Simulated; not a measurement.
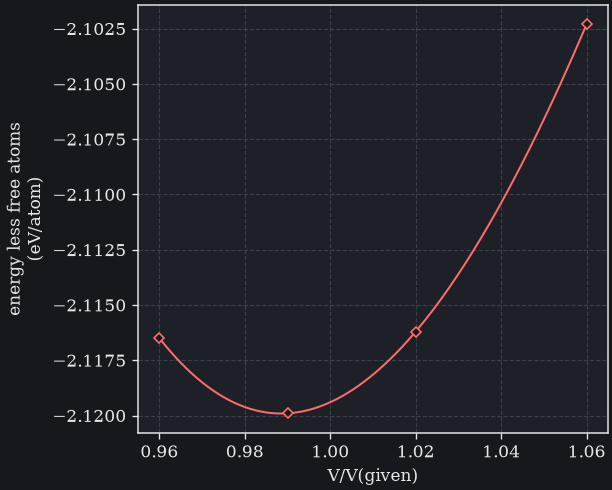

The figure shows the energy less free atoms against V/V(given) for CdI₂, space group P-3m1 (No. 164).

Cell as given: a = 4.244 Å, b = 4.244 Å, c = 6.859 Å, α = 90.00°, β = 90.00°, γ = 120.00°; 3 atoms.

Calculation: periodic Kohn-Sham DFT of a crystal at fixed atoms, scaled to the stated factor times the given cell, energy less spherical unpolarised free atoms. Level: PBEsol.

- method: all-electron LAPW
- relativity: scalar
- k mesh: 8×8×5
- occupations: Fermi–Dirac
- smearing width: 0.03 eV
- basis error target: 0.5 (meV/atom)
- nucleus: Gaussian

V(given) is 35.66 Å³/atom.

**At which V/V(given) is the energy less free atoms least?**

The lowest computed point is at V/V(given) 0.99 (−2.1199 eV/atom).

Note: no spin-orbit coupling on heavy atoms; the atomic fractions, and in a volume scan the shape, are frozen while scaling, which makes layered, chain and framework solids too stiff.

The computed values:

| V/V(given) | energy less free atoms (eV/atom) |
| --- | --- |
| 0.96 | −2.1165 |
| 0.99 | −2.1199 |
| 1.02 | −2.1162 |
| 1.06 | −2.1023 |

Run times: 4 timed runs behind this (inputs of 3 atoms) needed 43 to 59 s of wall time each, on one thread of Intel Xeon Platinum 8259CL (Skylake/Cascade Lake). Launch command: `dft run input.yaml --threads 1 --pin off --max-ram 4096MiB --backend cpu --events-out ev --progress --plain --runs-dir out`. The hosts were shared, and the program was a development build.
